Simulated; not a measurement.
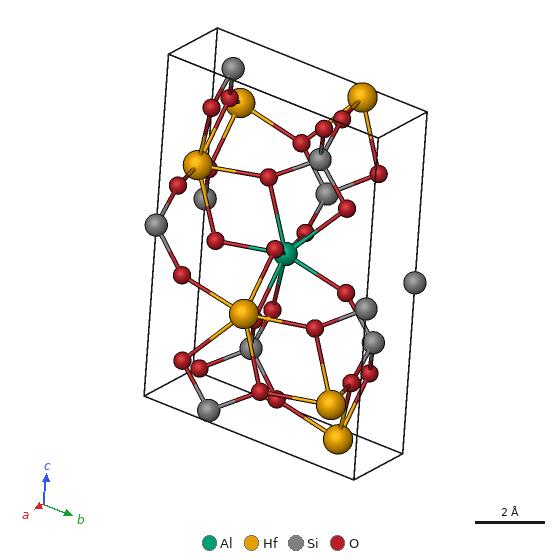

The figure gives a ball-and-stick picture of the atoms, viewed slightly off an axis. The supercell is drawn as a box. The host is HfSiO$_{4}$, in a cell of 36 sites, and the cell carries a charge of -1.

### Spot the defect.

Aluminium on a hafnium site (a substitutional impurity). It is bonded to eight O at about 2.1 to 2.3 Å. Some metal-metal contacts may not be counted.

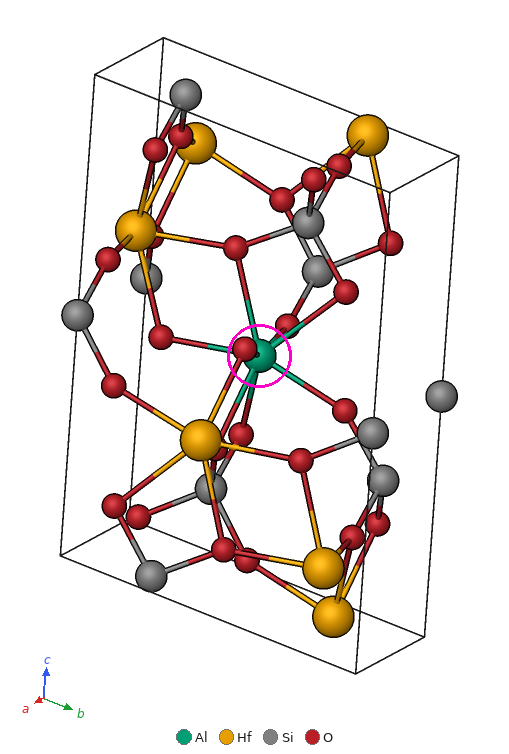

The same cell with a ring at the defect's site.

The atoms were relaxed in the host's cell with DFT PBE, scalar-relativistic, plane waves, PAW.

The PBE relaxation behind this (36 atoms in its input) took 17 s of wall time on 8 threads of Arm Neoverse V1, with a peak memory of 1.6 GiB. The machine was shared, and the program was a development build.
